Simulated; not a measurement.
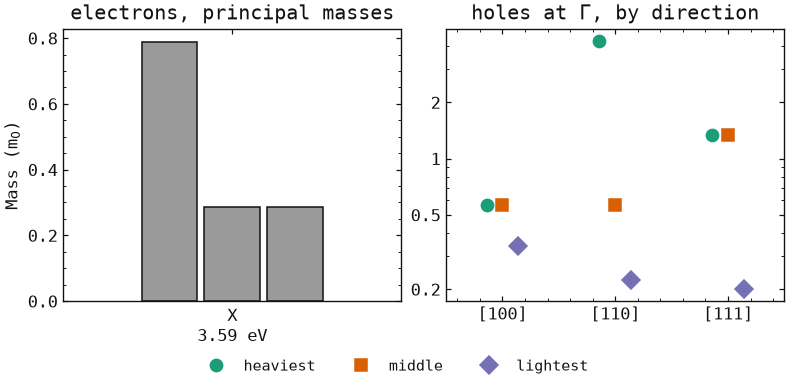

Effective masses at the band extrema of zincblende BeS, space group F-43m (No. 216), 2 atoms in the primitive cell, in a cell relaxed beforehand (cubic a = 4.868 Å), in units of the free-electron mass, from finite differences of the levels. Left, the three principal masses of each conduction valley, with its energy above the valence top; right, the masses of the bands that meet at the valence top.

r2SCAN, built-in PAW set, no spin polarisation, no spin-orbit coupling, 8×8×8 k mesh, 500 eV cutoff, fixed occupations.

What are the masses of the lowest valley?

It lies at X, 3.59 eV above the valence top, with one mass of 0.79 and two of 0.285. Its 3 equivalent valleys give a density-of-states mass N^(2/3) (m1 m2 m3)^(1/3) = 0.833, and averaged over them a conductivity mass 3/(1/m1 + 1/m2 + 1/m3) = 0.362.

How do the hole masses depend on direction?

Along [100] 0.567, 0.567 and 0.341; along [110] 4.26, 0.567 and 0.224; along [111] 1.34, 1.34 and 0.201.

The PAW data sets were made with another functional. LDA, GGA and most meta-GGA functionals understate gaps. Without spin-orbit coupling the bands that meet at the top aren't the heavy and light holes of experiment. An understated gap makes light masses too light.

A run of the calculation behind this (2 atoms in its input) took 2.5 s of wall time on one thread of Intel Xeon Platinum 8488C (Sapphire Rapids), with a peak memory of 0.37 GiB. Launch command: `dft run input.yaml --threads 1 --pin off --max-ram 3072MiB --backend cpu --events-out ev --progress --plain --runs-dir out`. The host was shared with other jobs. The program was a development build.
